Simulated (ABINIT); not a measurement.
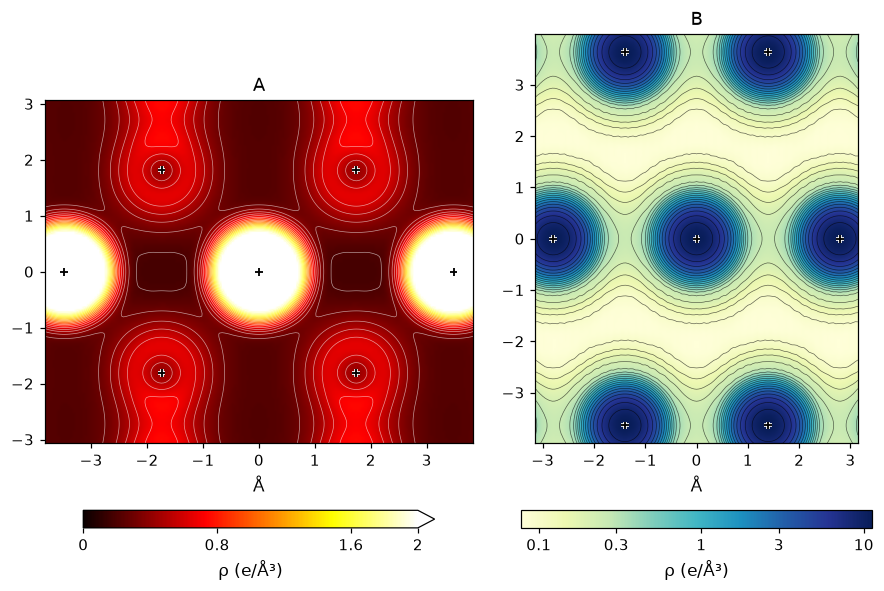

The valence electron density of 2 systems, each on a plane through atoms (crosses mark nuclei in the plane).

All numbers below come from Kohn-Sham DFT of a periodic cell, HCTH407, JTH PAW PBE v2.0 in ABINIT 10.8.3.

System 1: HfB$_{2}$, the (110) plane of the conventional cell. Space group P6/mmm; computed pressure about −8 GPa in this cell.

```
Hf B
1.0
     3.14000    0.00000    0.00000
    -1.57000    2.71932    0.00000
     0.00000    0.00000    3.48000
Hf B
1 2
Direct
  0.00000 0.00000 0.00000
  0.66667 0.33333 0.50000
  0.33333 0.66667 0.50000
```

System 2: Ge, the (110) plane of the conventional cell. Space group I4₁/amd; a cell that goes back to a database of computed crystals (as listed there, or changed since), not necessarily the ambient phase; computed pressure about 3 GPa in this cell.

```cif
data_structure
_symmetry_space_group_name_H-M 'P 1'
_symmetry_Int_Tables_number 1
_cell_length_a 5.1490
_cell_length_b 5.1490
_cell_length_c 2.7948
_cell_angle_alpha 90.000
_cell_angle_beta 90.000
_cell_angle_gamma 90.000
_cell_volume 74.10
loop_
_atom_site_label
_atom_site_type_symbol
_atom_site_fract_x
_atom_site_fract_y
_atom_site_fract_z
_atom_site_occupancy
Ge1 Ge 0.00000 0.00000 0.50000 1
Ge2 Ge 0.50000 0.50000 0.00000 1
Ge3 Ge 0.50000 0.00000 0.25000 1
Ge4 Ge 0.00000 0.50000 0.75000 1
```

Match each panel to its system.

Answer. Panel A is system 1, HfB$_{2}$: the plane holds Hf and B. Hf–B (2.51 Å): the density is about 0.32 e/Å³ at the midpoint. Panel B is system 2, Ge: the plane holds Ge. Ge–Ge (2.79 Å): ρ at the midpoint is about 0.26 e/Å³.

Cost: of two timed runs behind this (HCTH407 band structure; inputs of 2 to 3 atoms), the shorter needed 42 s of wall time and the longer 2.2 min, on one thread of Arm Neoverse V1 or Arm Neoverse V2. Launch command: `abinit run.abi > log 2>&1`. The hosts were shared, so the times are rough.
